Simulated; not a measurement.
# CoAs2: one candidate structure

Where does CoAs2 go from the start given, structure listed in a database for this formula (Pnnm, No. 58)?

Program: an electronic-structure code. Level of theory: DFT PBE, scalar-relativistic, plane waves, PAW. These are calculated values, not measurements.

## Step 1: Starting point

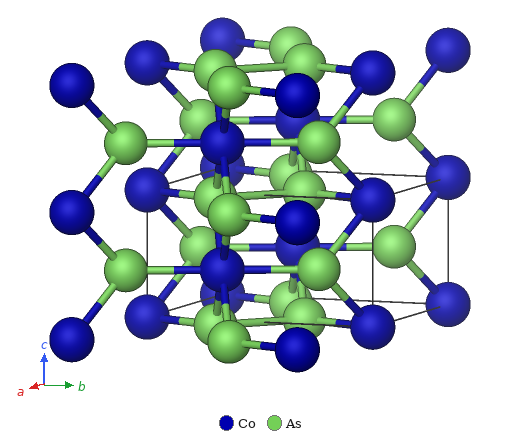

The starting structure, seen slightly off an axis (cobalt blue, arsenic green). 2×1×2 cells are drawn. Atoms on the faces are drawn again on the opposite ones.

As a file:

```
Co As
1.0
     5.06373    0.00000    0.00000
     0.00000    5.85637    0.00000
     0.00000    0.00000    3.09965
Co As
2 4
Direct
  0.50000 0.50000 0.50000
  0.00000 0.00000 0.00000
  0.68725 0.13473 0.50000
  0.31275 0.86527 0.50000
  0.18725 0.36527 0.00000
  0.81275 0.63473 0.00000
```

## Step 2: A first look at the start

The input, input.yaml:

```yaml
crystal:
  lattice:
    - [5.06373413, 0.0, 0.0]
    - [0.0, 5.85637266, 0.0]
    - [0.0, 0.0, 3.09964675]
  atoms:
    - { symbol: Co, position: [0.5, 0.5, 0.5], spin: 3.0 }
    - { symbol: Co, position: [0.0, 0.0, 0.0], spin: 3.0 }
    - { symbol: As, position: [0.68725412, 0.13472964, 0.5] }
    - { symbol: As, position: [0.31274588, 0.86527036, 0.5] }
    - { symbol: As, position: [0.18725412, 0.36527036, 0.0] }
    - { symbol: As, position: [0.81274588, 0.63472964, 0.0] }
basis:
  ecutwfc: 420
kpoints:
  mp_grid: { grid: [4, 4, 6] }
hamiltonian:
  xc: pbe
scf:
  occupations: { method: gaussian, width: 0.1 }
  lower_state_search: "off"
output:
  forces: true
  stress: true
  eigenvalues: true
  populations: true
magnetization:
  spin_polarized: true
```

The run is started by

```console
$ dft run input.yaml --threads 1 --pin off --max-ram 2560MiB --backend cpu --events-out ev --progress --plain --runs-dir out
```

The log of the run (excerpt; [...] marks lines left out):

```text
[...]
SCF converged after 18 iterations
Magnetization: -0.0000 μB (47.0000 up, 47.0000 down)
Absolute magnetization: 0.0000 μB (∫|ρ↑−ρ↓|, with the PAW one-centre terms)
Spin contamination: 0.0000 ħ² per cell (⟨S²⟩ above its minimum at these occupations)
Per-site moments (μB) at R_I (Å): [(-3.8112184854923325e-6, 0.965205540170717), (-3.8112184856458513e-6, 0.9652055401707168), (-2.0559004100780437e-7, 0.965205540170717), (-2.0559004064815402e-7, 0.9652055401707171), (-2.055900407080191e-7, 0.965205540170717), (-2.0559004084637905e-7, [...]
Free energy (F): -29678.629159 eV
[...]
E sigma→0 (E₀):  -29678.621565 eV
Entropy (-TS):   -0.015187 eV (-2.531 meV/atom)
[...]
  atom   4  As    -0.05517076    -0.15324988    -0.00000000
  atom   5  As     0.05517076    -0.15324988    -0.00000000
  atom   6  As    -0.05517076     0.15324988     0.00000000
[...]
--- Stress (GPa, compression-positive) ---
        4.231947       0.000000      -0.000000
        0.000000       3.437654      -0.000000
       -0.000000      -0.000000       2.329470
  P = ⅓ Tr σ = 3.3330 GPa (33.330 kbar)
--- Band table (eV; the first three rows and the last of 72) ---
[...]
--- Löwdin populations: 6 sites ---
  site symbol       q [e]    m [muB]
     0     Co     16.5905    -0.0000
     1     Co     16.5905    -0.0000
     2     As     15.0803    -0.0000
     3     As     15.0803    -0.0000
     4     As     15.0803    -0.0000
     5     As     15.0803    -0.0000
  spilling = 0.005294 (of n_electrons = 94.000000)
```

It took 35 s on 1 thread of Intel Xeon Platinum 8488C (Sapphire Rapids), shared host; peak memory 0.59 GiB.

By site:

```csv
atom,Löwdin electrons
Co1,16.59
Co2,16.59
As3,15.08
As4,15.08
As5,15.08
As6,15.08
```

The Löwdin counts miss 0.50 of the 94 electrons, which the atomic orbitals do not span, so they are no charges.

From the probe: pressure 3.3 GPa, largest force 0.16 eV/Å, gap on this mesh none (metal). The gap decides the next run's mesh: 8×6×12 points.

[end of part 1 of 3]
